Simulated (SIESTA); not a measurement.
## PbClF: 7 runs along one coordinate

System: PbClF (P4/nmm, 6 atoms in the cell).
Method: Kohn-Sham DFT of a periodic cell, PBE, PseudoDojo 0.4 standard, converted to PSML, no spin polarisation (SIESTA 5.4.2).

The 7 runs differ only in the geometry, by an even scaling of the cell at fixed fractional positions. The structure derives from an entry of the Crystallography Open Database.

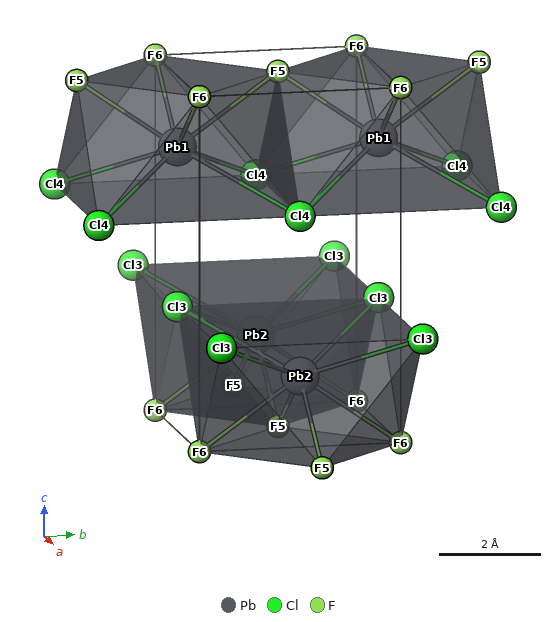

Figure 1. The structure of run 4 (polyhedral view of the cell of the calculation, seen slightly off an axis; polyhedra are completed across the faces of the cell; atoms are numbered from 1 in the order of the input). An atom can appear more than once, as a periodic image.

### Input of run 4
```
SystemName                      Matlockite
SystemLabel                     PbClF
NumberOfSpecies                 3
NumberOfAtoms                   6
%block ChemicalSpeciesLabel
  1  82 Pb
  2  17 Cl
  3   9 F
%endblock ChemicalSpeciesLabel

LatticeConstant                 1.0 Ang
%block LatticeVectors
     4.1060000000     0.0000000000     0.0000000000
     0.0000000000     4.1060000000     0.0000000000
     0.0000000000     0.0000000000     7.2300000000
%endblock LatticeVectors
AtomicCoordinatesFormat         Fractional
%block AtomicCoordinatesAndAtomicSpecies
     0.5000000000     0.0000000000     0.8000000000  1  Pb
     0.0000000000     0.5000000000     0.2000000000  1  Pb
     0.5000000000     0.0000000000     0.3500000000  2  Cl
     0.0000000000     0.5000000000     0.6500000000  2  Cl
     0.5000000000     0.5000000000     0.0000000000  3  F
     0.0000000000     0.0000000000     0.0000000000  3  F
%endblock AtomicCoordinatesAndAtomicSpecies

%block kgrid.MonkhorstPack
    7   0   0  0.0
    0   7   0  0.0
    0   0   4  0.0
%endblock kgrid.MonkhorstPack
XC.Functional                   GGA
XC.Authors                      PBE
PAO.BasisSize                   DZP
PAO.EnergyShift                 0.003 Ry
Mesh.Cutoff                     800 Ry
OccupationFunction              FD
ElectronicTemperature           0.05 eV
MaxSCFIterations                120
SCF.MustConverge                false
SCF.Mixer.Method                Pulay
SCF.Mixer.Weight                0.25
SCF.Mixer.History               8
SCF.DM.Tolerance                5.0e-05
SCF.H.Tolerance                 1.0e-03 eV
WriteForces                     true
Charge.Mulliken                 end
Charge.Hirshfeld                end
Charge.Voronoi                  end
SaveRho                         true
SaveElectrostaticPotential      true
%block PAO.Basis
  Pb 4
  n=6 0 2
    6.167 0.000
  n=6 1 2
    8.915 0.000
  n=5 2 2
    4.155 0.000
  n=6 2 1
    8.915
%endblock PAO.Basis
```

Command:
```bash
siesta < PbClF.fdf > PbClF.out 2>&1
```

Run 3 has the same physical settings and fractional positions; its lattice vectors (Å) are:
```
   4.078442    0.000000    0.000000
   0.000000    4.078442    0.000000
   0.000000    0.000000    7.181475
```

### Results, with one run withheld

```tsv
run	volume per atom (Å³)	free energy per atom, from the lowest run given (meV)	pressure (GPa)	gap on the mesh (eV)
1	19.096	53.03	8.30	3.26
2	19.503	34.46	6.39	3.29
3	19.909	?	?	?
4	20.315	10.11	3.26	3.29
5	20.722	3.69	1.86	3.29
6	21.128	0.46	0.73	3.28
7	21.534	0.00	−0.35	3.27
```

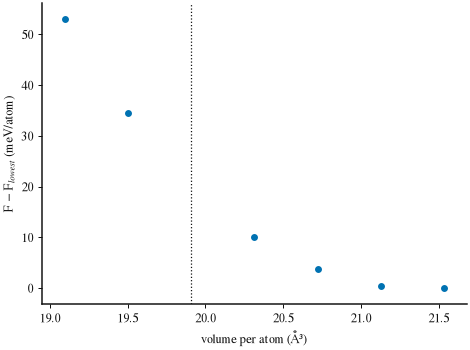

Figure 2. Free energy per atom of the runs given; the dotted line marks run 3.

What should run 3 give?

A cubic polynomial in V^(−2/3) (the Birch–Murnaghan form), fitted to the 6 runs given, misses them by at most 0.08 meV per atom. With x = V^(−2/3) − 0.13415 Å⁻², it reads F = 9.4454 + 4432 x + 5.1766e+05 x² + 1.3597e+06 x³ (meV per atom). At run 3 it gives 20.29 meV per atom, and the run itself gives 20.33. The slope of the fit gives a pressure −dF/dV of 4.75 GPa there, and the run prints 4.80 GPa. The two needn't agree exactly: the fit is approximate, and the printed stress is taken on a finite basis. The fit has its minimum at 21.385 Å³ per atom, where V d²F/dV² gives 56.1 GPa. Cell shape and fractional positions are held, so this is the stiffness under even scaling; the relaxed bulk modulus wasn't computed and can be far lower in a crystal of layers, chains or molecules like this one. The gap on the mesh lies between 3.26 eV (run 1) and 3.30 eV (run 3); run 3 has 3.30 eV. These are gaps of this functional on this mesh, which can miss the band edges; they aren't the measured gap.

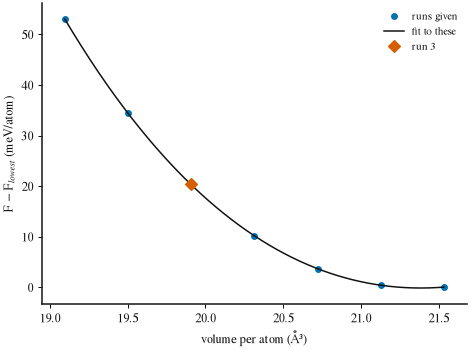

Figure 3. The fit and the withheld run.

### Some lines of the output (run 3)
```
[...]
outcell: Cell volume (Ang**3)        :    119.4544
stepf: Fermi-Dirac step function
siesta: Etot    =     -6066.846665
siesta: FreeEng =     -6066.846665
        iscf     Eharris(eV)        E_KS(eV)     FreeEng(eV)     dDmax    Ef(eV) dHmax(eV)
siesta: E_KS(eV) =            -6069.5454
siesta: E_KS - E_eggbox =     -6069.5454
siesta: Etot    =     -6069.545389
siesta: FreeEng =     -6069.545389
siesta:         Fermi =      -4.501795
siesta: Cell volume =        119.454431 Ang**3
    Orbital volume contribution        =           4.476836 eV
```

Notes: Points of doubt noted for this run: mulliken charges of long orbitals. Spin–orbit coupling is left out, which matters for Pb. With a small basis of atomic orbitals these values can differ much from converged plane-wave results.

Cost: 7 timed runs behind this (PBE single point; inputs of 6 atoms) took 81 s to 1.8 min of wall time each (median 93 s), on one thread of Intel Xeon 6975P-C (Granite Rapids). The hosts were shared with other jobs, which can slow a run.
